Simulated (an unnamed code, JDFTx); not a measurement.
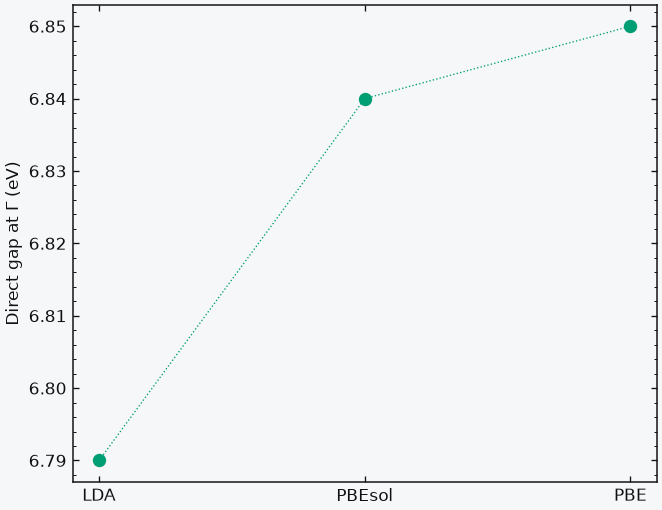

Direct gap at Γ, by several methods on one cell of rocksalt CsH, space group Fm-3m (No. 225), 2 atoms in the primitive cell, volume scaled by a factor 1.04; cubic a = 6.460 Å. All runs are without spin-orbit coupling and carry no moments. The smallest gap is indirect or lies off these points.

```
method      program  Γ (eV)
   LDA  unnamed LAPW    6.79
PBEsol        JDFTx    6.84
   PBE        JDFTx    6.85
```

Question: One method is left out: r2SCAN. Predict its row. It was run as: r2SCAN, SG15-PBE-1.2 with smoothed tails, 7×7×7 k mesh, 1088 eV cutoff, Fermi-Dirac smearing of 0.05 eV (JDFTx).

Answer: A meta-GGA of this kind opens the gap over the LDA and GGA values shown, the highest of which is 6.85 eV (PBE) at Γ. r2SCAN gives 7.29 eV at Γ, which is +0.44 eV from PBE at Γ.

Question: How do the methods rank at Γ?

Answer: From low to high: LDA 6.79, PBEsol 6.84, PBE 6.85, r2SCAN 7.29 eV. Too close to rank are LDA against PBEsol (different programs, potentials and cutoffs) and PBEsol against PBE (different potentials).

Settings. LDA: all-electron LAPW, 7×7×7 k mesh, Fermi-Dirac smearing of 0.05 eV (unnamed code). PBEsol: PseudoDojo-SR-PBEsol-0.4.1-standard with smoothed tails, 7×7×7 k mesh, 980 eV cutoff, Fermi-Dirac smearing of 0.05 eV (JDFTx). PBE: PseudoDojo-SR-PBE-0.5-standard, 7×7×7 k mesh, 980 eV cutoff, Fermi-Dirac smearing of 0.05 eV (JDFTx).

Runs that lie over 0.07 eV from the median of the programs for their method weren't drawn. The runs come from different programs, which adds differences of its own. Spin-orbit coupling is left out, which matters for Cs. LDA, GGA and most meta-GGA functionals understate gaps. r2SCAN: the potentials were made for another functional. Over all k points computed the smallest gap is 2.27 eV in LDA, 2.45 eV in PBEsol, 2.61 eV in PBE and 2.93 eV in r2SCAN, and a mesh with an odd division can miss a smaller one.

Wall-clock times with 2 atoms in the input: LDA single point in the unnamed code, 2.3 s on one thread. The hosts were shared with other jobs. The unnamed code was a development build.
